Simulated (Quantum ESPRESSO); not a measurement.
## Geometry relaxation, with input and output: Sb (part 2 of 2)

Sb (2 atoms in the cell); Kohn-Sham DFT of a periodic cell, PBEsol, GBRV 1.5 PBEsol, no spin polarisation (Quantum ESPRESSO 7.5); cutoff 612.26 eV, 9×9×5 k-mesh, fermi-dirac of 0.05 eV. The structure derives from a Materials Project entry.

Geometry of the input (Å; fractional positions):
```
3.3545  0.0000  0.0000
-1.6773  2.9051  0.0000
0.0000  0.0000  5.3608
Sb 0.6667  0.3333  0.7500
Sb 0.3333  0.6667  0.2500
```

## Log, continued
```
   -17.0764 -17.0732 -17.0520 -17.0452 -17.0430 -17.0302 -17.0102 -17.0070
   -17.0006 -16.9952   0.7116   1.7230  10.4023  12.0318  12.1271  14.2398
    14.6098  15.5391  18.4039  19.2574  22.2352  24.3410

          k = 0.0000 0.4857 0.0000 (  1792 PWs)   bands (ev):

   -17.0907 -17.0678 -17.0647 -17.0481 -17.0357 -17.0140 -17.0001 -16.9970
   -16.9896 -16.9799   0.9409   4.5311   8.2020   8.4443  11.6978  12.9249
    14.2998  16.4524  17.1152  20.2494  21.5666  22.0672

          k = 0.0000 0.4857 0.1579 (  1798 PWs)   bands (ev):

   -17.0884 -17.0744 -17.0576 -17.0513 -17.0332 -17.0177 -16.9996 -16.9924
   -16.9913 -16.9817   1.1457   3.8637   8.0231   9.8849  10.8282  13.1432
    15.0047  15.8605  17.4126  19.2101  20.7633  23.0163

          k = 0.0000 0.4857 0.3159 (  1798 PWs)   bands (ev):

   -17.0842 -17.0799 -17.0550 -17.0475 -17.0392 -17.0166 -17.0002 -16.9900
   -16.9892 -16.9856   1.7506   2.7123   8.5510   9.5454  12.2225  13.7783
    14.5490  14.7558  17.6640  18.6442  20.0637  22.6588

          k = 0.0000 0.6477 0.0000 (  1812 PWs)   bands (ev):

   -17.0980 -17.0747 -17.0692 -17.0500 -17.0259 -17.0214 -16.9857 -16.9811
   -16.9789 -16.9730   2.2570   4.2989   7.7290   9.4814   9.6687  12.4037
    12.4657  16.0467  16.6116  19.8692  21.2498  21.7103

          k = 0.0000 0.6477 0.1579 (  1808 PWs)   bands (ev):

   -17.0949 -17.0804 -17.0611 -17.0531 -17.0352 -17.0125 -16.9908 -16.9794
   -16.9775 -16.9730   2.4445   4.2107   6.9625   8.7550  10.8935  12.6873
    13.5275  15.4454  16.8610  18.7480  21.5107  22.6757

          k = 0.0000 0.6477 0.3159 (  1796 PWs)   bands (ev):

   -17.0885 -17.0848 -17.0587 -17.0537 -17.0396 -17.0129 -16.9911 -16.9783
   -16.9759 -16.9741   2.9780   3.7107   6.7585   7.5128  13.1070  13.3321
    14.3242  14.5756  17.5118  18.1855  19.2567  20.6905

          k = 0.1402 0.2429 0.0000 (  1809 PWs)   bands (ev):

   -17.0676 -17.0642 -17.0570 -17.0538 -17.0410 -17.0369 -17.0229 -17.0214
   -16.9980 -16.9830  -0.3379   3.7066   6.8942  12.0086  13.0154  15.7018
    16.5548  16.9215  19.9863  20.6740  21.0394  22.2834

          k = 0.1402 0.2429 0.1579 (  1797 PWs)   bands (ev):

   -17.0679 -17.0665 -17.0608 -17.0510 -17.0393 -17.0321 -17.0227 -17.0210
   -16.9971 -16.9869  -0.1279   2.8165   8.1609  12.2392  13.1529  14.7545
    16.0180  16.6206  20.0332  20.3470  21.3931  22.2325

          k = 0.1402 0.2429 0.3159 (  1790 PWs)   bands (ev):

   -17.0710 -17.0707 -17.0556 -17.0472 -17.0432 -17.0366 -17.0136 -17.0113
   -16.9987 -16.9968   0.4974   1.5147  10.5099  12.7420  12.9393  13.7852
    14.9382  15.0627  19.9857  20.2447  22.3073  22.3678

          k = 0.1402 0.4048 0.0000 (  1795 PWs)   bands (ev):

   -17.0767 -17.0683 -17.0581 -17.0526 -17.0378 -17.0192 -17.0095 -17.0035
   -16.9954 -16.9815   0.5227   4.3338   7.7808   9.6305  11.5096  13.6140
    15.2621  15.5706  19.1034  19.3183  22.2772  22.6669

          k = 0.1402 0.4048 0.1579 (  1796 PWs)   bands (ev):

   -17.0765 -17.0695 -17.0590 -17.0501 -17.0359 -17.0200 -17.0111 -17.0049
   -16.9903 -16.9853   0.7299   3.5570   8.6022  10.1712  11.4958  12.8207
    14.7910  16.0438  19.2333  19.9522  20.9128  22.2551

          k = 0.1402 0.4048 0.3159 (  1793 PWs)   bands (ev):

   -17.0768 -17.0749 -17.0516 -17.0432 -17.0400 -17.0234 -17.0113 -17.0048
   -16.9899 -16.9863   1.3441   2.3318   9.6742  10.7281  11.9287  12.8299
    13.7254  14.9380  19.4243  20.1646  21.3031  23.2825

          k = 0.1402 0.5667 0.0000 (  1787 PWs)   bands (ev):

   -17.0857 -17.0788 -17.0607 -17.0426 -17.0322 -17.0198 -16.9990 -16.9873
   -16.9805 -16.9780   1.7470   4.6829   7.9522   9.0133  10.3473  11.7525
    13.2869  14.9389  18.4314  18.4537  22.8626  23.3493

          k = 0.1402 0.5667 0.1579 (  1798 PWs)   bands (ev):

   -17.0843 -17.0770 -17.0620 -17.0453 -17.0343 -17.0165 -16.9945 -16.9926
   -16.9823 -16.9760   1.9444   4.3028   7.4352   9.7002  10.3818  11.7140
    13.9302  14.7353  18.6544  19.0557  21.5307  22.0605

          k = 0.1402 0.5667 0.3159 (  1795 PWs)   bands (ev):

   -17.0820 -17.0798 -17.0523 -17.0469 -17.0413 -17.0161 -16.9993 -16.9908
   -16.9807 -16.9754   2.5200   3.3967   7.6430   8.5215  11.7275  12.6677
    13.4344  15.2406  18.8715  19.6464  19.8644  21.7977

          k = 0.1402 0.7286 0.0000 (  1820 PWs)   bands (ev):

   -17.0893 -17.0833 -17.0614 -17.0422 -17.0258 -17.0242 -16.9917 -16.9802
   -16.9781 -16.9745   2.7848   4.0784   7.9672   9.3803   9.9801  11.1892
    12.0314  14.7167  18.1620  18.2387  22.7839  23.5244

          k = 0.1402 0.7286 0.1579 (  1801 PWs)   bands (ev):

   -17.0869 -17.0811 -17.0626 -17.0447 -17.0363 -17.0116 -16.9926 -16.9833
   -16.9759 -16.9751   2.9572   4.1120   7.1831   8.4566  10.7337  11.9707
    13.0663  14.1654  18.4454  18.8088  21.8749  22.5562

          k = 0.1402 0.7286 0.3159 (  1805 PWs)   bands (ev):

   -17.0831 -17.0827 -17.0524 -17.0511 -17.0422 -17.0152 -16.9903 -16.9792
   -16.9774 -16.9766   3.4264   3.9539   6.6814   7.2546  11.5377  12.5419
    13.9930  15.0668  18.7389  19.0850  20.3031  20.3180

          k = 0.2804 0.4857 0.0000 (  1773 PWs)   bands (ev):

   -17.0809 -17.0596 -17.0592 -17.0560 -17.0196 -17.0191 -17.0168 -16.9957
   -16.9821 -16.9783   1.5598   4.7991   8.8387   8.8775   9.3437  12.4727
    13.4828  13.8915  17.4502  21.4529  22.0851  23.6824

          k = 0.2804 0.4857 0.1579 (  1788 PWs)   bands (ev):

   -17.0760 -17.0681 -17.0595 -17.0508 -17.0272 -17.0146 -17.0118 -16.9967
   -16.9869 -16.9759   1.7598   4.2808   8.2215   9.4611  10.5566  11.3528
    12.8241  15.1732  18.5039  21.1684  21.6962  22.1855

          k = 0.2804 0.4857 0.3159 (  1793 PWs)   bands (ev):

   -17.0756 -17.0754 -17.0448 -17.0438 -17.0352 -17.0198 -17.0109 -17.0056
   -16.9816 -16.9750   2.3464   3.2583   8.5457   9.2922  10.7401  11.4014
    13.2292  15.3933  20.0504  20.4070  22.1391  22.2750

          k = 0.2804 0.6477 0.0000 (  1799 PWs)   bands (ev):

   -17.0894 -17.0641 -17.0516 -17.0380 -17.0284 -17.0185 -17.0051 -16.9907
   -16.9826 -16.9771   2.8369   4.4946   8.0218   9.2853  10.1293  10.6634
    12.3760  12.6870  16.5272  21.3919  24.8260  24.9755

          k = 0.2804 0.6477 0.1579 (  1793 PWs)   bands (ev):

   -17.0812 -17.0674 -17.0621 -17.0370 -17.0268 -17.0129 -16.9990 -16.9934
   -16.9894 -16.9760   3.0123   4.4454   7.6444   8.7261   9.6675  11.5399
    12.0987  13.8887  17.5910  21.5309  22.3491  24.0381

          k = 0.2804 0.6477 0.3159 (  1804 PWs)   bands (ev):

   -17.0768 -17.0748 -17.0508 -17.0365 -17.0304 -17.0198 -17.0010 -16.9944
   -16.9845 -16.9766   3.4970   4.1033   7.3702   7.9659   9.6687  10.5743
    14.1931  15.4192  19.3142  20.3021  21.2529  22.0161

          k = 0.4207 0.7286 0.0000 (  1785 PWs)   bands (ev):

   -17.0934 -17.0411 -17.0411 -17.0397 -17.0397 -17.0184 -17.0013 -16.9895
   -16.9895 -16.9837   3.8949   3.8949   7.5453  10.0784  10.0784  11.2579
    11.3449  11.3449  15.7570  24.6901  24.9523  24.9523

          k = 0.4207 0.7286 0.1579 (  1800 PWs)   bands (ev):

   -17.0831 -17.0604 -17.0604 -17.0218 -17.0218 -17.0168 -17.0030 -16.9943
   -16.9881 -16.9881   4.0050   4.0050   7.7618   8.8733   8.8733  10.5696
    12.9745  12.9745  16.8251  23.4022  23.4022  24.8042

          k = 0.4207 0.7286 0.3159 (  1815 PWs)   bands (ev):

   -17.0730 -17.0730 -17.0560 -17.0222 -17.0123 -17.0120 -17.0120 -17.0072
   -16.9852 -16.9852   4.2168   4.2168   7.8669   7.8669   8.3959   9.3907
    15.0553  15.0553  19.1465  20.6723  20.6723  22.0486

     the Fermi energy is    12.1259 ev

!    total energy              =    -369.16895985 Ry
     estimated scf accuracy    <          2.7E-10 Ry
     smearing contrib. (-TS)   =      -0.00084486 Ry
     internal energy E=F+TS    =    -369.16811499 Ry

     The total energy is F=E-TS. E is the sum of the following terms:
     one-electron contribution =    -138.25581684 Ry
     hartree contribution      =      88.05004738 Ry
     xc contribution           =     -87.18351848 Ry
     ewald contribution        =    -231.77882705 Ry

     convergence has been achieved in   8 iterations

     Forces acting on atoms (cartesian axes, Ry/au):

     atom    1 type  1   force =     0.00000000    0.00000000    0.00000000
     atom    2 type  1   force =    -0.00000000   -0.00000000    0.00000000

     Total force =     0.000000     Total SCF correction =     0.000000

     Computing stress (Cartesian axis) and pressure

          total   stress  (Ry/bohr**3)                   (kbar)     P=       -3.47
  -0.00002058   0.00000000   0.00000000           -3.03        0.00        0.00
   0.00000000  -0.00002058   0.00000000            0.00       -3.03        0.00
   0.00000000   0.00000000  -0.00002967            0.00        0.00       -4.36

     BFGS Geometry Optimization
     Energy error            =      4.4E-49 Ry
     Gradient error          =      4.0E-25 Ry/Bohr

     bfgs converged in   1 scf cycles and   0 bfgs steps
     (criteria: energy <  1.0E-05 Ry, force <  4.0E-04 Ry/Bohr)

     End of BFGS Geometry Optimization

     Final energy             =    -369.1689598496 Ry
Begin final coordinates

ATOMIC_POSITIONS (crystal)
Sb               0.6666666667        0.3333333333        0.7500000000
Sb               0.3333333333        0.6666666667        0.2500000000
End final coordinates

=------------------------------------------------------------------------------=
   JOB DONE.
=------------------------------------------------------------------------------=
```

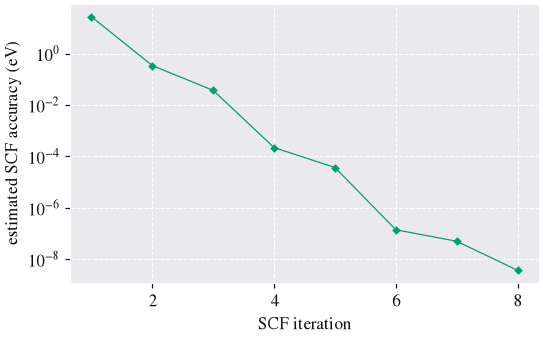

Figure 1. Convergence of the self-consistent field: estimated SCF accuracy against the iteration. The field takes 8 iterations in all.

## Results in brief

| quantity | value |
| --- | --- |
| outcome | converged |
| space group (tolerance 0.01 Å) | P6₃/mmc (194) |
| electrons treated | 30 |
| free energy | −5022.7996 eV |
| Fermi energy | 12.126 eV |
| gap on the k-point mesh | none (metallic) |
| pressure | −0.35 GPa |
| final volume | 52.24 Å³ |
| largest force (length of the vector) | under 0.001 eV/Å |
| wall time | 11 s (CPU time 22 s) |
| peak memory | 0.26 GiB |

Hardware: 2 MPI ranks of Arm Neoverse V2. The host was shared with other jobs.
